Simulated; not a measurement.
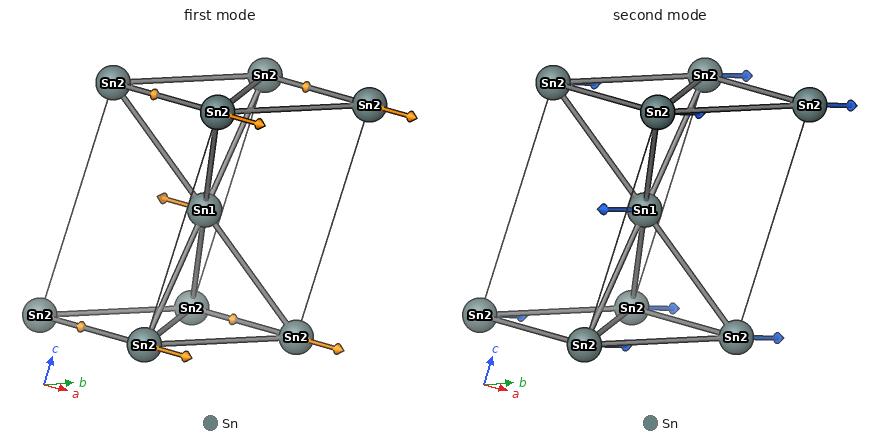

The system is Sn (I4/mmm, No. 139; 2 atoms in the cell); the picture shows the reference structure; its two panels give the patterns of the first and the second mode as arrows. The energy is mapped over two normal modes frozen in (zone-centre modes of the 2-atom cell of this scan, which folds in the wave vector (0, 1/2, 0) of the primitive cell). First axis: amplitude of mode 4 (18 cm⁻¹), largest displacement. Second axis: amplitude of mode 5 (26 cm⁻¹), largest displacement. Nothing is relaxed (the cell and all other modes fixed). The grid has 5 × 5 points; 9 points were computed and 16 follow by symmetry. Points are written as (first, second). All energies are given in eV per cell relative to the lowest grid point. All numbers below come from DFT LDA, scalar-relativistic, plane waves, PAW. Settings: cutoff 420 eV, k-mesh 16×16×16, gaussian smearing 0.15 eV, no spin polarisation.

Its coordinates:

```xyz
2
Lattice="0.0000 -3.1991 0.0000 1.5996 -1.5996 -2.5256 4.7987 -1.5996 2.5256" Properties=species:S:1:pos:R:3 pbc="T T T"
Sn    3.1991   -3.1991    0.0000
Sn    0.0000    0.0000    0.0000
```

Range: amplitude of mode 4 (18 cm⁻¹), largest displacement from −0.6 to 0.6 Å; amplitude of mode 5 (26 cm⁻¹), largest displacement from −0.443 to 0.443 Å.

> What landscape does the calculation give?

The lowest grid point is at (0.0 Å, 0.000 Å). It is the only kind of minimum in the scanned range. The highest grid point, (−0.6 Å, −0.443 Å), lies 0.441 eV above the lowest.

```
second ↓, first →   −0.6   −0.3    0.0    0.3    0.6
            0.443  0.441  0.211  0.102  0.211  0.441
            0.222  0.154  0.062  0.023  0.062  0.154
            0.000  0.053  0.014  0.000  0.014  0.053
           −0.222  0.154  0.062  0.023  0.062  0.154
           −0.443  0.441  0.211  0.102  0.211  0.441
```

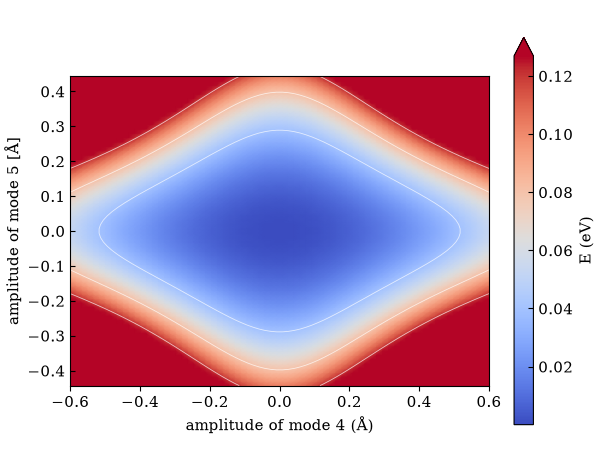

In the figure: a smooth colour map with a few white contour lines, one colour for all values above the top of the scale. Between grid points the surface is interpolated.

Time for the 9 points that were run: 20 min on 1 thread of Arm Neoverse N1, on a shared host.
